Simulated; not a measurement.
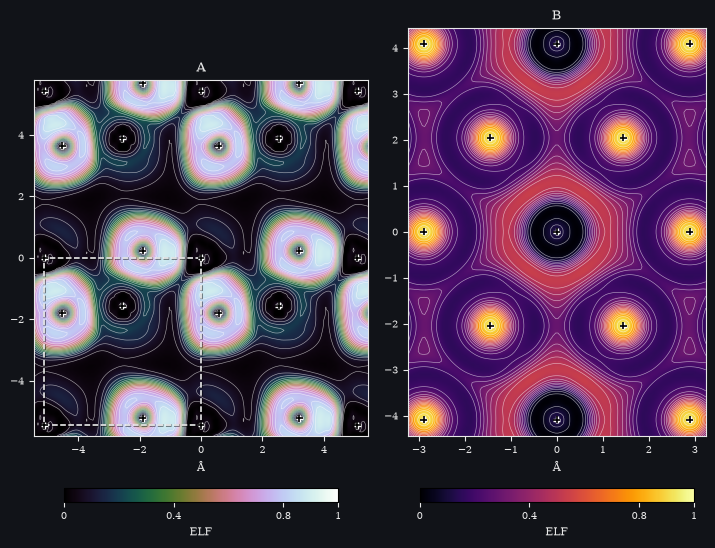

The ELF of 2 systems, each on a plane through atoms (crosses mark nuclei in the plane).

Theory: DFT r2SCAN, scalar-relativistic, plane waves, PAW.

System 1: AlCu3, the (101) plane of the conventional cell. Space group Fm-3m; a cell that goes back to a database of computed crystals (as listed there, or changed since), not necessarily the ambient phase; computed without spin polarisation.

```cif
data_structure
_symmetry_space_group_name_H-M 'P 1'
_symmetry_Int_Tables_number 1
_cell_length_a 5.7813
_cell_length_b 5.7813
_cell_length_c 5.7813
_cell_angle_alpha 90.000
_cell_angle_beta 90.000
_cell_angle_gamma 90.000
_cell_volume 193.24
loop_
_atom_site_label
_atom_site_type_symbol
_atom_site_fract_x
_atom_site_fract_y
_atom_site_fract_z
_atom_site_occupancy
Al1 Al 0.50000 0.00000 0.50000 1
Al2 Al 0.50000 0.50000 0.00000 1
Al3 Al 0.00000 0.50000 0.50000 1
Al4 Al 0.00000 0.00000 0.00000 1
Cu1 Cu 0.00000 0.00000 0.50000 1
Cu2 Cu 0.00000 0.50000 0.00000 1
Cu3 Cu 0.50000 0.50000 0.50000 1
Cu4 Cu 0.50000 0.00000 0.00000 1
Cu5 Cu 0.75000 0.25000 0.75000 1
Cu6 Cu 0.75000 0.75000 0.25000 1
Cu7 Cu 0.25000 0.75000 0.75000 1
Cu8 Cu 0.25000 0.25000 0.25000 1
Cu9 Cu 0.25000 0.25000 0.75000 1
Cu10 Cu 0.25000 0.75000 0.25000 1
Cu11 Cu 0.75000 0.75000 0.75000 1
Cu12 Cu 0.75000 0.25000 0.25000 1
```

System 2: AlGaN2, the (110) plane of the conventional cell. Space group P1; a cell that goes back to a database of computed crystals (as listed there, or changed since), not necessarily the ambient phase; not relaxed (largest force 1.0 eV/Å).

```xyz
4
Lattice="3.1434 0.0000 0.0000 -1.5717 2.7222 0.0000 0.0000 0.0000 5.0931" Properties=species:S:1:pos:R:3 pbc="T T T"
Al    2.9434    0.0000    5.0895
Ga    1.6733    0.9074    2.5328
N     1.3851    0.9074    0.5714
N     0.0659    0.0000    3.1963
```

Which map belongs to which system?

Answer. Panel A is system 2, AlGaN2: the plane holds Al, Ga and N. Al–N (1.89 Å): the ELF peaks at about 0.90 between the atoms: a polar covalent bond. Panel B is system 1, AlCu3: the plane holds Al and Cu. Al–Cu (2.50 Å): the ELF is about 0.40 at the midpoint.

Timing: of two timed runs behind this (r2SCAN single point; inputs of 4 to 8 atoms), the shorter took 33 s of wall time and the longer 34 s, on 2 threads of Arm Neoverse V2. Launch command: `dft run input.yaml --threads 2 --pin off --max-ram 5120MiB --backend cpu --events-out ev --progress --plain --runs-dir out`. The hosts were shared, so the times are rough. The program was a development build.
